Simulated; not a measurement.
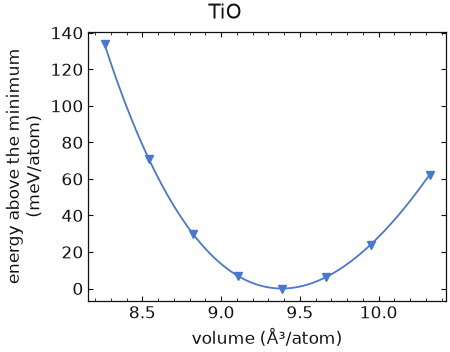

The plot gives the computed energy above the minimum against volume for TiO, space group P6_3/mmc (No. 194).

Cell as given: a = 2.819 Å, b = 2.819 Å, c = 5.456 Å, α = 90.00°, β = 90.00°, γ = 120.00°; 4 atoms.

Method: third-order Birch-Murnaghan fit to density functional energies at scaled volumes of the given relaxed cell, shape and atoms relaxed at each volume; energies count from the fitted minimum; plane waves with PAW datasets, Γ-centred k mesh. Level: PBEsol, no spin polarisation.

- wave cutoff: 420 eV
- k mesh: 18×18×8
- occupations: Gaussian
- smearing width: 0.1 eV

Q: How stiff is the solid, and where is its volume at rest?

A: A third-order Birch–Murnaghan fit gives V0 = 9.39 Å³/atom, B0 = 253 GPa and B′ = 4.4.

Q: Is there a gap?

A: No, the levels on the k mesh show a metal at every point.

Keep in mind: no spin polarisation, a magnetic state may lie lower.

Time and hardware: 8 of the runs behind this (inputs of 4 atoms) took 8.7 to 51 s of wall time each (median 14 s), on one thread of Intel Xeon 6975P-C (Granite Rapids) or Intel Xeon at 2.5 GHz (Skylake/Cascade Lake). The hosts were shared with other jobs. The program was a development build.
